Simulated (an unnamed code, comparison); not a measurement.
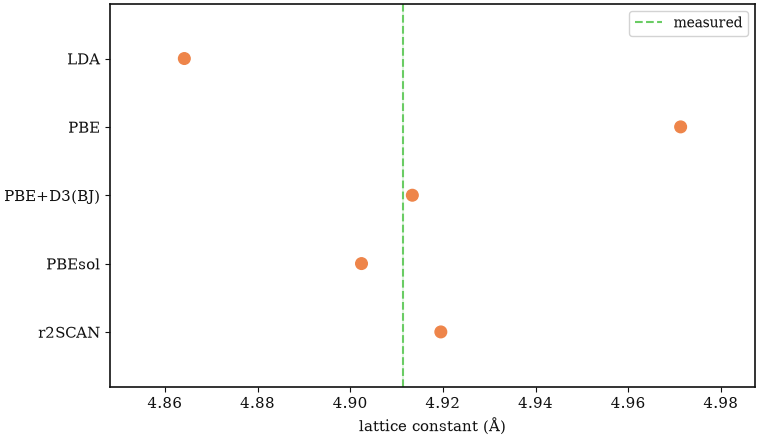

The figure shows the lattice constant a (P2_13, standard setting) by several levels of theory beside the measured value for PtGa (chiral cubic, FeSi-type), space group P2_13 (No. 198).

Calculation (unnamed code): density functional and related methods for the ideal system with static nuclei, beside a published experiment.

- measurement temperature: 300 K

The measurement: single-crystal X-ray diffraction; self-flux grown single crystal.

Settings: LDA: 420 eV, k mesh 8×8×8, own relaxed cell; PBE: 420 eV, k mesh 8×8×8, own relaxed cell; PBE+D3(BJ): 420 eV, k mesh 8×8×8, own relaxed cell; PBEsol: 420 eV, k mesh 8×8×8, own relaxed cell; r2SCAN: 500 eV, k mesh 8×8×8, own relaxed cell.

Question: What is the measured value?

Answer: The measured value is 4.9114 ± 0.0003 Å.

Question: Which level comes nearest, and how far is each from the measurement?

Answer: Nearest: PBE+D3(BJ). From nearest to farthest: PBE+D3(BJ) 4.913 (under 0.05 % off); r2SCAN 4.920 (+0.2 %); PBEsol 4.902 (−0.2 %); LDA 4.864 (−1.0 %); PBE 4.971 (+1.2 %) (values in Å).

Question: Do the levels err to one side?

Answer: The measurement lies within the span of the levels: LDA falls short and PBE overshoots, the usual pattern of over- and underbinding.

Caveats: about the measurement: room-temperature value, no zero-point or thermal correction; about the measurement and the calculation: same cubic lattice constant; measured at room temperature, computed for static nuclei; runs made as convergence tests (coarser mesh, lower cutoff, thinner slab) are left out here.

Notes kept with the whole set of runs made for this paper; some concern runs or levels that aren't shown here:
- The PBE, cutoff lowered to 240 eV run 'relax cell and atoms' ended as not converged.
- Cells, moduli and phonons were computed without spin-orbit coupling.
- The levels marked 'coarse k mesh' or 'cutoff lowered' are unconverged on purpose, to show what the saving costs.
- The levels differ in their occupations: smearing of 0.15 eV for PBE, coarse k mesh; smearing of 0.1 eV for LDA, PBE, PBE+D3(BJ), PBEsol, r2SCAN.

Wall times with 8 atoms in the input, where recorded: PBE single point (2 runs), 3.5 to 3.9 s each on 1 to 2 threads; PBE cell relaxation (3 runs), 23 s to 2.6 min each on 1 to 2 threads; PBEsol cell relaxation, 2.1 min on 2 threads; PBE+D3(BJ) cell relaxation, 2.3 min on 2 threads; LDA cell relaxation, 2.4 min on 2 threads; r2SCAN cell relaxation, 4.8 min on 2 threads. They ran on Arm Neoverse V2 or Intel Xeon 6975P-C (Granite Rapids). Launch command of the longest: `dft run input.yaml --threads 2 --pin off --max-ram 5120MiB --backend cpu --events-out ev --progress --plain --runs-dir out`. This isn't a like-for-like benchmark. The hosts were shared, so the times are rough. The unnamed code was a development build.
